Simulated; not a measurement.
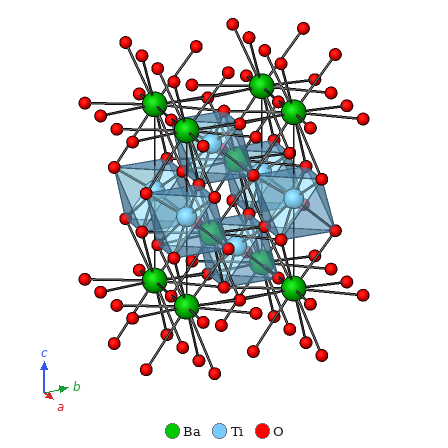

System: BaTiO₃, space group R3m (No. 160). The picture shows the conventional cell.

The given structure:
```
CELL_PARAMETERS angstrom
2.86037 1.65144 2.34605
-2.86037 1.65144 2.34605
0.00000 -3.30287 2.34605
ATOMIC_POSITIONS crystal
Ba 0.00268 0.00268 0.00268
Ti 0.51280 0.51280 0.51280
O 0.49032 0.49032 0.98258
O 0.49032 0.98258 0.49032
O 0.98258 0.49032 0.49032
```

Method: harmonic phonon frequencies at the zone centre with atoms at rest in the given cell, without the long-range term of polar modes, the three translations left out, imaginary frequencies are negative; plane waves with PAW datasets, Γ-centred k mesh. Level: PBE+U, no spin polarisation. Hubbard U_eff: Ti d 4 eV.

```csv
setting,value
wave cutoff,420 eV
k mesh,6×6×6
occupations,fixed
pressure,0 GPa
phonon method,linear response
```

What does the calculation give for the zone-centre optical phonon frequencies (the three acoustic modes are left out)?

No frequency is imaginary, so the structure is stable to these displacements (zone-boundary modes weren't tested here). The highest mode lies at 497.2 cm⁻¹ (without the field of polar modes). The optical modes lie at 150.5 (×2), 156.1, 197.5 (×2), 254.0, 268.9, 280.9 (×2), 455.8 (×2), 497.2 cm⁻¹.

```json
{"frequency (cm⁻¹)": "150.5"}
{"frequency (cm⁻¹)": "150.5"}
{"frequency (cm⁻¹)": "156.1"}
{"frequency (cm⁻¹)": "197.5"}
{"frequency (cm⁻¹)": "197.5"}
{"frequency (cm⁻¹)": "254.0"}
{"frequency (cm⁻¹)": "268.9"}
{"frequency (cm⁻¹)": "280.9"}
{"frequency (cm⁻¹)": "280.9"}
{"frequency (cm⁻¹)": "455.8"}
{"frequency (cm⁻¹)": "455.8"}
{"frequency (cm⁻¹)": "497.2"}
```

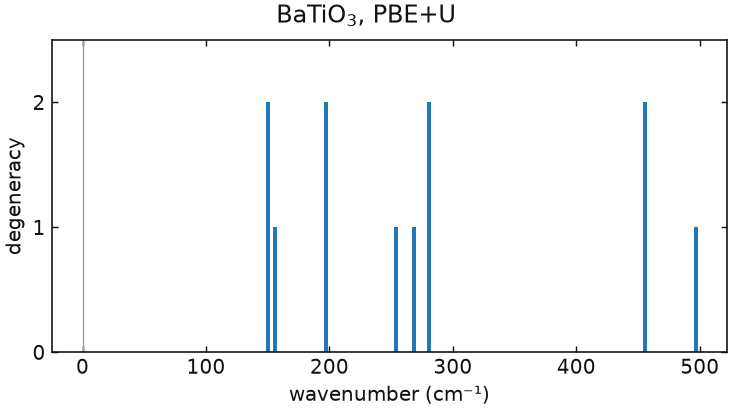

A run of the PBE+U phonon calculation behind this took 4.6 min of wall time on 2 threads of Arm Neoverse V1, with a peak memory of 1.3 GiB. Command: `dft run input.yaml --threads 2 --pin off --max-ram 7168MiB --backend cpu --events-out ev --progress --plain --runs-dir out`. The host was shared, so the time is rough. The program was a development build.
